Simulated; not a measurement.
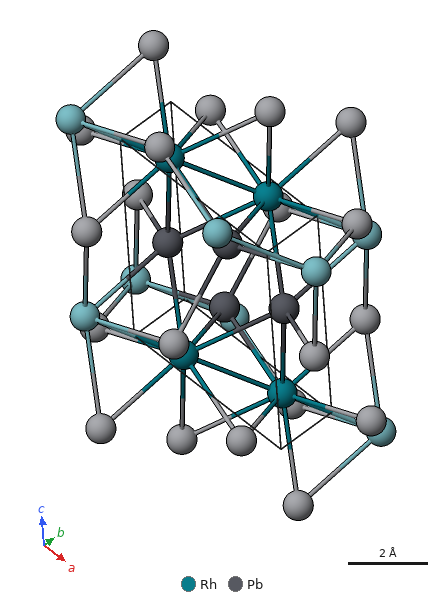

The figure gives a ball-and-stick picture of the atoms, viewed slightly off an axis. Thin lines show the simulation cell, with boundary atoms drawn in all their periodic places. Outside the box, the atoms bonded to those within are drawn, in fainter colours.

```yaml
crystal:
  lattice:
    - [-3.33274, 3.33274, 2.93287]
    - [3.33274, -3.33274, 2.93287]
    - [3.33274, 3.33274, -2.93287]
  atoms:
    - { symbol: Rh, position: [0.25000, 0.25000, 0.00000] }
    - { symbol: Rh, position: [0.75000, 0.75000, 0.00000] }
    - { symbol: Pb, position: [0.65800, 0.15800, 0.81600] }
    - { symbol: Pb, position: [0.15800, 0.34200, 0.50000] }
    - { symbol: Pb, position: [0.34200, 0.84200, 0.18400] }
    - { symbol: Pb, position: [0.84200, 0.65800, 0.50000] }
```

Level of theory and settings: DFT, PAW plane waves, PBE, a cutoff energy of 420 eV, k-grid 6×6×6, Gaussian smearing of 0.013 eV, no spin polarisation.

Question: How charged are the atoms, by the Bader scheme?

Answer: Rh -0.53 e; Pb +0.27 e.

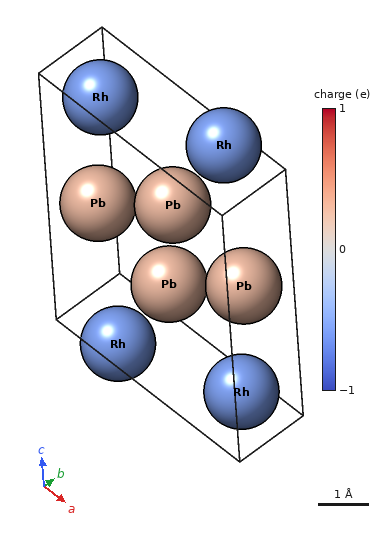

The atoms coloured by those charges.

What is drawn is a structure as deposited in the Crystallography Open Database, scaled to 100.6 % of the listed volume; it hasn't been relaxed. It was run through an electronic-structure code as a DFT input.

At this level of theory the cell isn't at rest (compressed, at 4 GPa), so its distances can differ from those at equilibrium, the more so the softer the solid.

Run time: the run behind this (6 atoms in its input) needed 93 s on one thread (processor not recorded). The program was a development build.
